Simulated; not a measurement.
System: TiAl₃, space group I4/mmm (No. 139).

Starting cell:
```yaml
crystal:
  lattice:
    - [-3.84535, 0.00000, 0.00000]
    - [0.00000, -3.84535, 0.00000]
    - [0.00000, 0.00000, 17.24562]
  atoms:
    - { symbol: Ti, position: [0.00000, 0.00000, 0.43750] }
    - { symbol: Ti, position: [0.50000, 0.50000, 0.18750] }
    - { symbol: Ti, position: [0.00000, 0.00000, 0.93750] }
    - { symbol: Ti, position: [0.50000, 0.50000, 0.68750] }
    - { symbol: Al, position: [0.50000, 0.50000, 0.43750] }
    - { symbol: Al, position: [0.00000, 0.00000, 0.18750] }
    - { symbol: Al, position: [0.50000, 0.50000, 0.93750] }
    - { symbol: Al, position: [0.00000, 0.00000, 0.68750] }
    - { symbol: Al, position: [0.50000, 0.00000, 0.31250] }
    - { symbol: Al, position: [0.00000, 0.50000, 0.06250] }
    - { symbol: Al, position: [0.50000, 0.00000, 0.81250] }
    - { symbol: Al, position: [0.00000, 0.50000, 0.56250] }
    - { symbol: Al, position: [0.00000, 0.50000, 0.31250] }
    - { symbol: Al, position: [0.50000, 0.00000, 0.06250] }
    - { symbol: Al, position: [0.00000, 0.50000, 0.81250] }
    - { symbol: Al, position: [0.50000, 0.00000, 0.56250] }
```

How it was computed, with an electronic-structure code: rigid slide of a crystal across a plane by tilting cell vector c, one fault a cell, unrelaxed, by plane-wave density functional theory with PAW datasets, free energies less that of the undisturbed cell; scalar-relativistic. Level: PBE, no spin polarisation.

wave cutoff 420 eV; k mesh 12×12×3; occupations Gaussian; smearing width 0.15 eV; k shift (0, 0, 0) (mesh steps); start relaxed; height of the cut 0 (fraction of cell vector c); slip vector (1, 0) (multiples of cell vectors a and b).

The points at slip 0.6 and 0.8 follow from computed ones by symmetry.

Describe the result: the fault energy and shear traction against slip. The slip takes the values 0.0, 0.1, 0.2, 0.3, 0.4, 0.5, 0.6, 0.8.

The highest fault energy among the points, a lower bound to the barrier to rigid slip along this vector, is 4020 mJ/m² at slip 0.5; no local minimum, hence no metastable fault, shows among the points. The shear traction goes from 0.00 GPa at slip 0.0 to −28.02 GPa at 0.8, not monotonically, with a high of 33.66 GPa at 0.3.

```csv
slip (fraction of the slip vector),fault energy (mJ/m²),shear traction (GPa)
0.0,0.0,0.00
0.1,275.0,14.39
0.2,1100.5,28.02
0.3,2325.6,33.66
0.4,3502.4,24.71
0.5,4016.2,0.00
0.6,3502.4,-24.71
0.8,1100.5,-28.02
```

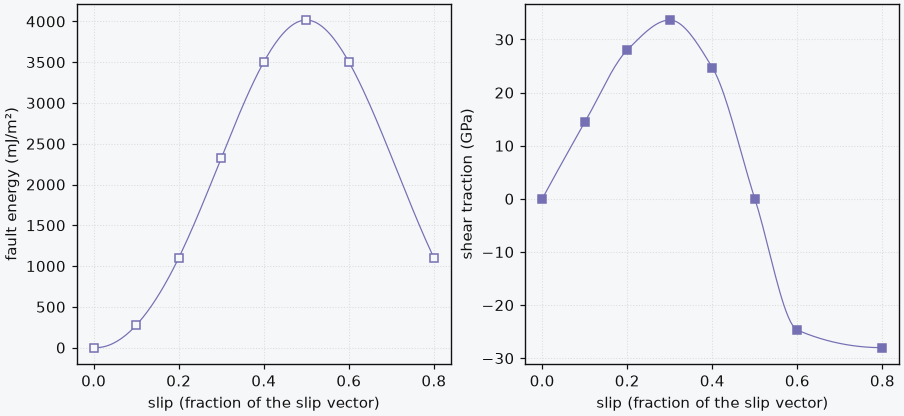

Time and hardware: 6 of the runs behind this (PBE single point; inputs of 16 atoms) needed 47 s to 1.9 min of wall time each (median 89 s), on 2 threads of Intel Xeon Platinum 8259CL (Skylake/Cascade Lake). Launch command: `dft run input.yaml --threads 2 --pin off --max-ram 5120MiB --backend cpu --events-out ev --progress --plain --runs-dir out`. The hosts were shared, so the times are rough. The program was a development build.
